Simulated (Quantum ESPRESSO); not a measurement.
Single-point calculation of SiO2 (part 1 of 2)

- system: SiO2 (Ama2, 12 atoms in the cell)
- method: Kohn-Sham DFT of a periodic cell, PBE, SSSP 1.3 efficiency PBE, no spin polarisation (Quantum ESPRESSO 7.5)

The structure derives from a Materials Project entry.

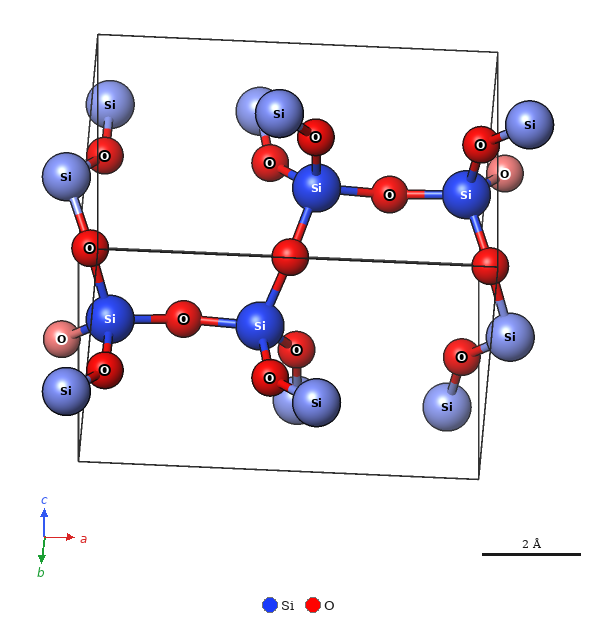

**Figure 1.** The input geometry (ball-and-stick view of the cell of the calculation, seen at an oblique angle; neighbours outside the cell are drawn fainter). Near neighbours in the crystal (not all of them lie inside the picture): Si has 4 O at 1.61 Å; O has 2 Si at 1.61 Å.

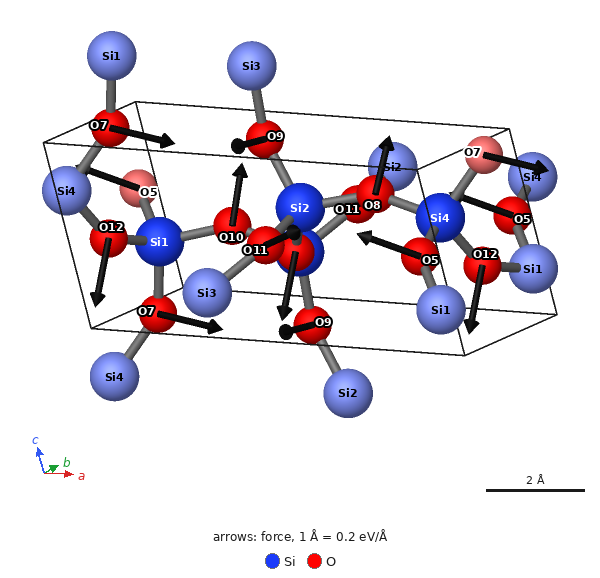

**Figure 2.** Forces on the atoms as black arrows (ball-and-stick view of the cell of the calculation, seen slightly off an axis; neighbours outside the cell are drawn fainter; atoms are numbered from 1 in the order of the input); the smallest are left out. The largest act on O6, O12 (0.30 eV/Å); O5, O7, O9, O11 (0.29 eV/Å); O8, O10 (0.27 eV/Å). The geometry is not a stationary point of this energy.

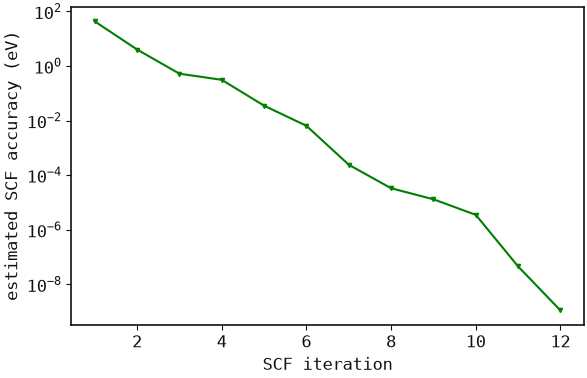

**Figure 3.** Convergence of the self-consistent field: estimated SCF accuracy against the iteration. The field takes 12 iterations in all.

The input and output of the run follow.

Input:
```
&CONTROL
  calculation = 'scf'
  prefix = 'pwscf'
  outdir = './tmp'
  pseudo_dir = './pseudo'
  tprnfor = .true.
  tstress = .true.
  disk_io = 'nowf'
/
&SYSTEM
  ibrav = 0
  nat = 12
  ntyp = 2
  ecutwfc = 55
  ecutrho = 440
  nbnd = 43
  occupations = 'smearing'
  smearing = 'fd'
  degauss = 0.00367493
/
&ELECTRONS
  conv_thr = 2.4d-09
  electron_maxstep = 120
  mixing_beta = 0.5
/
ATOMIC_SPECIES
Si    28.0850 Si.pbe-n-rrkjus_psl.1.0.0.UPF
O     15.9990 O.pbe-n-kjpaw_psl.0.1.UPF
CELL_PARAMETERS angstrom
   8.2770600300    0.0000000000    0.0000000000
   0.0000000000    4.4043379700    2.4810154021
   0.0000000000   -4.4043379700    2.4810154021
ATOMIC_POSITIONS crystal
Si     0.0626709400    0.6597634300    0.3313265200
Si     0.5626709400    0.3313265200    0.6597634300
Si     0.4373290600    0.6597634300    0.3313265200
Si     0.9373290600    0.3313265200    0.6597634300
O      0.9566802700    0.9680721200    0.5346744700
O      0.5000000000    0.3965832200    0.3965832200
O      0.0433197300    0.5346744700    0.9680721200
O      0.7500000000    0.4263874800    0.7387680100
O      0.4566802700    0.5346744700    0.9680721200
O      0.2500000000    0.7387680100    0.4263874800
O      0.5433197300    0.9680721200    0.5346744700
O      0.0000000000    0.3965832200    0.3965832200
K_POINTS automatic
4 6 6 0 0 0
```

Command:
```bash
OMP_NUM_THREADS=1 mpirun -n 2 pw.x -nk 2 -in pw.in > pw.out
```

Output:
```
This program is part of the open-source Quantum ESPRESSO suite
     for quantum simulation of materials; please cite
         "P. Giannozzi et al., J. Phys.:Condens. Matter 21 395502 (2009);
         "P. Giannozzi et al., J. Phys.:Condens. Matter 29 465901 (2017);
         "P. Giannozzi et al., J. Chem. Phys. 152 154105 (2020);
          URL
     in publications or presentations arising from this work. More details at

     file O.pbe-n-kjpaw_psl.0.1.UPF: wavefunction(s)  2P renormalized
     Message from routine setup:
     using ibrav=0 with symmetry is DISCOURAGED, use correct ibrav instead

     K-points division:     npool     =       2
     Subspace diagonalization in iterative solution of the eigenvalue problem:
     a serial algorithm will be used

     G-vector sticks info
     --------------------
     sticks:   dense  smooth     PW     G-vecs:    dense   smooth      PW
     Sum        5227    2621    785               190273    67301   11053

     Using Slab Decomposition

     bravais-lattice index     =            0
     lattice parameter (alat)  =      15.6414  a.u.
     unit-cell volume          =    1220.7108 (a.u.)^3
     number of atoms/cell      =           12
     number of atomic types    =            2
     number of electrons       =        64.00
     number of Kohn-Sham states=           43
     kinetic-energy cutoff     =      55.0000  Ry
     charge density cutoff     =     440.0000  Ry
     scf convergence threshold =      2.4E-09
     mixing beta               =       0.5000
     number of iterations used =            8  plain     mixing
     Exchange-correlation= SLA  PW   PBX  PBC
                           (   1   4   3   4   0   0   0)

     celldm(1)=  15.641377  celldm(2)=   0.000000  celldm(3)=   0.000000
     celldm(4)=   0.000000  celldm(5)=   0.000000  celldm(6)=   0.000000

     crystal axes: (cart. coord. in units of alat)
               a(1) = (   1.000000   0.000000   0.000000 )
               a(2) = (   0.000000   0.532114   0.299746 )
               a(3) = (   0.000000  -0.532114   0.299746 )

     reciprocal axes: (cart. coord. in units 2 pi/alat)
               b(1) = (  1.000000  0.000000 -0.000000 )
               b(2) = ( -0.000000  0.939649  1.668079 )
               b(3) = (  0.000000 -0.939649  1.668079 )

     PseudoPot. # 1 for Si read from file:
     Si.pbe-n-rrkjus_psl.1.0.0.UPF
     Pseudo is Ultrasoft + core correction, Zval =  4.0
     Generated using "atomic" code by A. Dal Corso  v.5.1
     Using radial grid of 1141 points,  6 beta functions with:
                l(1) =   0
                l(2) =   0
                l(3) =   1
                l(4) =   1
                l(5) =   2
                l(6) =   2
     Q(r) pseudized with 0 coefficients

     PseudoPot. # 2 for O  read from file:
     O.pbe-n-kjpaw_psl.0.1.UPF
     Pseudo is Projector augmented-wave + core cor, Zval =  6.0
     Generated using "atomic" code by A. Dal Corso  v.5.0.99 svn rev. 10869
     Shape of augmentation charge: BESSEL
     Using radial grid of 1095 points,  4 beta functions with:
                l(1) =   0
                l(2) =   0
                l(3) =   1
                l(4) =   1
     Q(r) pseudized with 0 coefficients

     atomic species   valence    mass     pseudopotential
     Si                4.00    28.08500     Si( 1.00)
     O                 6.00    15.99900     O ( 1.00)

      4 Sym. Ops. (no inversion) found ( 2 have fractional translation)

   Cartesian axes

     site n.     atom                  positions (alat units)
         1        Si     tau(   1) = (   0.0626709   0.1747658   0.2970752  )
         2        Si     tau(   2) = (   0.5626709  -0.1747658   0.2970752  )
         3        Si     tau(   3) = (   0.4373291   0.1747658   0.2970752  )
         4        Si     tau(   4) = (   0.9373291  -0.1747658   0.2970752  )
         5        O      tau(   5) = (   0.9566803   0.2306169   0.4504422  )
         6        O      tau(   6) = (   0.5000000   0.0000000   0.2377484  )
         7        O      tau(   7) = (   0.0433197  -0.2306169   0.4504422  )
         8        O      tau(   8) = (   0.7500000  -0.1662220   0.3492507  )
         9        O      tau(   9) = (   0.4566803  -0.2306169   0.4504422  )
        10        O      tau(  10) = (   0.2500000   0.1662220   0.3492507  )
        11        O      tau(  11) = (   0.5433197   0.2306169   0.4504422  )
        12        O      tau(  12) = (   0.0000000   0.0000000   0.2377484  )

     number of k points=    39  Fermi-Dirac smearing, width (Ry)=  0.0037
                       cart. coord. in units 2pi/alat
        k(    1) = (   0.0000000   0.0000000   0.0000000), wk =   0.0138889
        k(    2) = (   0.0000000  -0.1566081   0.2780132), wk =   0.0555556
        k(    3) = (   0.0000000  -0.3132162   0.5560264), wk =   0.0555556
        k(    4) = (   0.0000000   0.4698243  -0.8340396), wk =   0.0277778
        k(    5) = (   0.0000000   0.0000000   0.5560264), wk =   0.0277778
        k(    6) = (   0.0000000  -0.1566081   0.8340396), wk =   0.0555556
        k(    7) = (   0.0000000   0.6264324  -0.5560264), wk =   0.0555556
        k(    8) = (   0.0000000   0.4698243  -0.2780132), wk =   0.0555556
        k(    9) = (   0.0000000   0.3132162   0.0000000), wk =   0.0277778
        k(   10) = (   0.0000000   0.0000000   1.1120528), wk =   0.0277778
        k(   11) = (   0.0000000   0.7830405  -0.2780132), wk =   0.0555556
        k(   12) = (   0.0000000   0.6264324  -0.0000000), wk =   0.0277778
        k(   13) = (   0.0000000   0.0000000  -1.6680791), wk =   0.0138889
        k(   14) = (   0.2500000   0.0000000   0.0000000), wk =   0.0277778
        k(   15) = (   0.2500000  -0.1566081   0.2780132), wk =   0.1111111
        k(   16) = (   0.2500000  -0.3132162   0.5560264), wk =   0.1111111
        k(   17) = (   0.2500000   0.4698243  -0.8340396), wk =   0.0555556
        k(   18) = (   0.2500000   0.0000000   0.5560264), wk =   0.0555556
        k(   19) = (   0.2500000  -0.1566081   0.8340396), wk =   0.1111111
        k(   20) = (   0.2500000   0.6264324  -0.5560264), wk =   0.1111111
        k(   21) = (   0.2500000   0.4698243  -0.2780132), wk =   0.1111111
        k(   22) = (   0.2500000   0.3132162   0.0000000), wk =   0.0555556
        k(   23) = (   0.2500000   0.0000000   1.1120528), wk =   0.0555556
        k(   24) = (   0.2500000   0.7830405  -0.2780132), wk =   0.1111111
        k(   25) = (   0.2500000   0.6264324  -0.0000000), wk =   0.0555556
        k(   26) = (   0.2500000   0.0000000  -1.6680791), wk =   0.0277778
        k(   27) = (  -0.5000000   0.0000000   0.0000000), wk =   0.0138889
        k(   28) = (  -0.5000000  -0.1566081   0.2780132), wk =   0.0555556
        k(   29) = (  -0.5000000  -0.3132162   0.5560264), wk =   0.0555556
        k(   30) = (  -0.5000000   0.4698243  -0.8340396), wk =   0.0277778
        k(   31) = (  -0.5000000   0.0000000   0.5560264), wk =   0.0277778
        k(   32) = (  -0.5000000  -0.1566081   0.8340396), wk =   0.0555556
        k(   33) = (  -0.5000000   0.6264324  -0.5560264), wk =   0.0555556
        k(   34) = (  -0.5000000   0.4698243  -0.2780132), wk =   0.0555556
        k(   35) = (  -0.5000000   0.3132162   0.0000000), wk =   0.0277778
        k(   36) = (  -0.5000000   0.0000000   1.1120528), wk =   0.0277778
        k(   37) = (  -0.5000000   0.7830405  -0.2780132), wk =   0.0555556
        k(   38) = (  -0.5000000   0.6264324  -0.0000000), wk =   0.0277778
        k(   39) = (  -0.5000000   0.0000000  -1.6680791), wk =   0.0138889

     Dense  grid:   190273 G-vectors     FFT dimensions: ( 108,  64,  64)

     Smooth grid:    67301 G-vectors     FFT dimensions: (  80,  45,  45)

     Initial potential from superposition of free atoms

     starting charge      63.9978, renormalised to      64.0000
     Starting wfcs are   48 randomized atomic wfcs
     Checking if some PAW data can be deallocated...

     Self-consistent Calculation

     iteration #  1     ecut=    55.00 Ry     beta= 0.50
     Davidson diagonalization with overlap
     ethr =  1.00E-02,  avg # of iterations =  3.4

     total energy              =    -379.31081224 Ry
     estimated scf accuracy    <       3.14018965 Ry

     iteration #  2     ecut=    55.00 Ry     beta= 0.50
     Davidson diagonalization with overlap
     ethr =  4.91E-03,  avg # of iterations =  2.2

     total energy              =    -380.28119871 Ry
     estimated scf accuracy    <       0.29698598 Ry

     iteration #  3     ecut=    55.00 Ry     beta= 0.50
     Davidson diagonalization with overlap
     ethr =  4.64E-04,  avg # of iterations =  7.2

     total energy              =    -380.30025219 Ry
     estimated scf accuracy    <       0.03837638 Ry

     iteration #  4     ecut=    55.00 Ry     beta= 0.50
     Davidson diagonalization with overlap
     ethr =  6.00E-05,  avg # of iterations =  7.0

     total energy              =    -380.30757678 Ry
     estimated scf accuracy    <       0.02277030 Ry

     iteration #  5     ecut=    55.00 Ry     beta= 0.50
     Davidson diagonalization with overlap
     ethr =  3.56E-05,  avg # of iterations =  2.0

     total energy              =    -380.30869160 Ry
     estimated scf accuracy    <       0.00256430 Ry

     iteration #  6     ecut=    55.00 Ry     beta= 0.50
     Davidson diagonalization with overlap
     c_bands:  1 eigenvalues not converged
     c_bands:  1 eigenvalues not converged
     c_bands:  1 eigenvalues not converged
     c_bands:  1 eigenvalues not converged
     ethr =  4.01E-06,  avg # of iterations = 10.5

     total energy              =    -380.30874512 Ry
     estimated scf accuracy    <       0.00046733 Ry

     iteration #  7     ecut=    55.00 Ry     beta= 0.50
     Davidson diagonalization with overlap
     ethr =  7.30E-07,  avg # of iterations =  3.6

     total energy              =    -380.30889986 Ry
     estimated scf accuracy    <       0.00001789 Ry

     iteration #  8     ecut=    55.00 Ry     beta= 0.50
     Davidson diagonalization with overlap
     ethr =  2.79E-08,  avg # of iterations =  2.0

     total energy              =    -380.30890189 Ry
     estimated scf accuracy    <       0.00000242 Ry

     iteration #  9     ecut=    55.00 Ry     beta= 0.50
     Davidson diagonalization with overlap
     ethr =  3.77E-09,  avg # of iterations =  2.0

     total energy              =    -380.30890183 Ry
     estimated scf accuracy    <       0.00000098 Ry

     iteration # 10     ecut=    55.00 Ry     beta= 0.50
     Davidson diagonalization with overlap
     ethr =  1.54E-09,  avg # of iterations =  2.0

     total energy              =    -380.30890176 Ry
     estimated scf accuracy    <       0.00000026 Ry

     iteration # 11     ecut=    55.00 Ry     beta= 0.50
     Davidson diagonalization with overlap
     ethr =  4.05E-10,  avg # of iterations =  2.2

     total energy              =    -380.30890184 Ry
     estimated scf accuracy    <          3.3E-09 Ry

     iteration # 12     ecut=    55.00 Ry     beta= 0.50
     Davidson diagonalization with overlap
     ethr =  5.09E-12,  avg # of iterations =  3.6

     End of self-consistent calculation

          k = 0.0000 0.0000 0.0000 (  8429 PWs)   bands (ev):

   -18.4774 -18.0410 -17.0560 -16.4181 -16.4164 -16.3787 -16.3689 -16.3683
    -8.5119  -7.4767  -5.3207  -4.8394  -4.7291  -4.6368  -4.4589  -4.3256
    -2.1248  -1.9176  -1.5210  -1.3834  -1.1403  -0.9165  -0.8867  -0.8446
    -0.8435  -0.7860   0.0143   0.0923   0.1454   0.5184   0.7308   0.8351
     6.6369   8.9755   9.5571   9.9154  10.0840  11.0165  11.1338  11.3310
    11.5570  11.7344  12.5321

          k = 0.0000-0.1566 0.2780 (  8433 PWs)   bands (ev):

   -18.4035 -17.9613 -17.1472 -16.5016 -16.4260 -16.4215 -16.3767 -16.3764
    -8.3203  -7.2942  -5.5749  -4.9154  -4.6912  -4.5996  -4.3550  -4.2217
    -2.1591  -1.9477  -1.5303  -1.4380  -1.1622  -1.1232  -0.9570  -0.8368
    -0.7817  -0.6354  -0.1798   0.1029   0.1305   0.5093   0.6457   0.7977
     7.0159   9.2749   9.6653   9.9947  10.2364  10.9107  10.9619  11.0673
    11.7846  11.9041  12.4017

          k = 0.0000-0.3132 0.5560 (  8409 PWs)   bands (ev):

   -18.2067 -17.7477 -17.3860 -16.8029 -16.4356 -16.4285 -16.3927 -16.3877
    -7.8457  -6.8505  -6.0988  -5.1775  -4.5905  -4.4842  -4.1682  -4.0782
    -2.2287  -1.9913  -1.6485  -1.5906  -1.5039  -1.0895  -1.0461  -0.7708
    -0.6344  -0.5057  -0.3391  -0.0020   0.1195   0.4307   0.4366   0.7208
     7.9491   9.8956   9.9305  10.0834  10.3789  10.6966  10.9550  11.0023
    11.4853  11.6951  12.2542

          k = 0.0000 0.4698-0.8340 (  8418 PWs)   bands (ev):

   -18.0409 -17.5751 -17.5675 -17.0254 -16.4402 -16.4262 -16.4037 -16.3931
    -7.4833  -6.5408  -6.4676  -5.3980  -4.5278  -4.4208  -4.0778  -4.0237
    -2.2490  -2.0449  -1.8415  -1.6937  -1.4833  -1.1025  -1.0901  -0.6687
    -0.6327  -0.5366  -0.1190  -0.0963   0.0580   0.2268   0.3858   0.6987
     8.8950   9.3480  10.1403  10.3264  10.3710  10.7233  10.9082  11.2055
    11.5769  11.6438  11.9351

          k = 0.0000 0.0000 0.5560 (  8437 PWs)   bands (ev):

   -18.2657 -17.8129 -17.3168 -16.7147 -16.4295 -16.4285 -16.3891 -16.3853
    -7.9815  -6.9806  -5.9725  -5.1361  -4.6348  -4.4891  -4.2116  -4.0942
    -2.1394  -2.1355  -1.5994  -1.4822  -1.4431  -1.0065  -0.9593  -0.7971
    -0.7486  -0.4324  -0.4135   0.0726   0.1842   0.4132   0.4344   0.7517
     7.6828   9.6973   9.8828  10.0300  10.6212  10.7548  10.8018  11.0588
    11.6163  11.7146  11.9008

          k = 0.0000-0.1566 0.8340 (  8398 PWs)   bands (ev):

   -18.0428 -17.5718 -17.5702 -17.0185 -16.4400 -16.4245 -16.4074 -16.3977
    -7.4672  -6.5015  -6.4864  -5.4690  -4.5062  -4.4049  -4.1387  -3.9943
    -2.2712  -2.0882  -1.8185  -1.7562  -1.3775  -0.9952  -0.9661  -0.6662
    -0.6577  -0.6296  -0.0823  -0.0334  -0.0034   0.2424   0.2473   0.6859
     8.6988   9.8331  10.1334  10.1747  10.3013  10.7243  10.9999  11.1465
    11.1908  11.7361  11.9236

          k = 0.0000 0.6264-0.5560 (  8410 PWs)   bands (ev):

   -18.0425 -17.5699 -17.5652 -17.0243 -16.4424 -16.4308 -16.4036 -16.3992
    -7.4720  -6.4771  -6.4546  -5.4408  -4.4698  -4.4280  -4.1116  -4.0573
    -2.2010  -2.1021  -1.8447  -1.7172  -1.4619  -1.0430  -0.9733  -0.6764
    -0.6420  -0.6286  -0.2667  -0.0748   0.0186   0.2756   0.3707   0.6617
     8.6802   9.8052  10.0680  10.3008  10.4176  10.7858  10.8448  10.9421
    10.9613  11.7804  12.1061

          k = 0.0000 0.4698-0.2780 (  8419 PWs)   bands (ev):
```

Run time: the PBE single point behind this (12 atoms in its input) took 89 s of wall time on 2 MPI ranks of AMD EPYC 9R45 (Zen 5). The host was shared with other jobs, which can slow a run.
